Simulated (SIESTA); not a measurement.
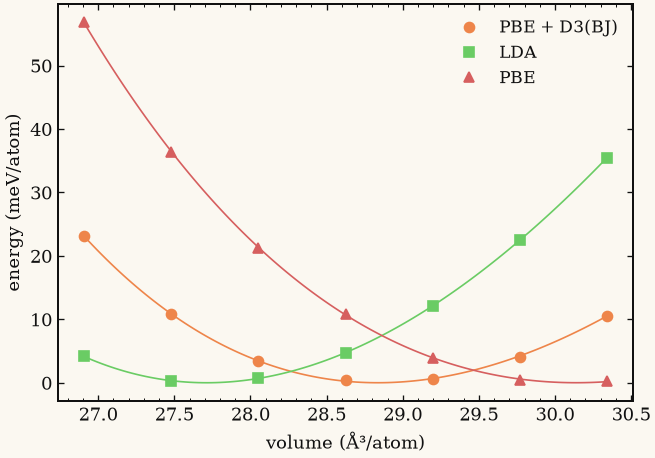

The plot gives the computed energy against volume, with one curve for each functional, for GaSb (space group F-43m).

Calculation (SIESTA 5.4.2): DFT in numerical atomic orbitals with pseudopotentials, no spin polarisation; energies at scaled volumes of the given cell, shape and fractions fixed, counted from the fit's minimum, third-order Birch-Murnaghan fit. All runs: no spin polarisation.

```tsv
setting	value
k mesh	8×8×8
occupations	Fermi–Dirac
smearing width	0.05 eV
potentials	PseudoDojo 0.4 standard, converted to PSML, two zetas on semicore shells
```

**Order the curves by fitted equilibrium volume, smallest first.**

LDA 27.712, PBE + D3(BJ) 28.836, PBE 30.139 Å³/atom.

**Order the curves by fitted bulk modulus, smallest first.**

PBE 39.6, PBE + D3(BJ) 48.5, LDA 53.7 GPa.

Keep in mind: mulliken charges mean little with such far-reaching orbitals.

Run times: 24 timed runs behind this (inputs of 2 atoms) took 72 s to 14 min of wall time each (median 88 s), on one thread of various Arm Neoverse and Intel Xeon processors. The hosts were shared with other jobs.
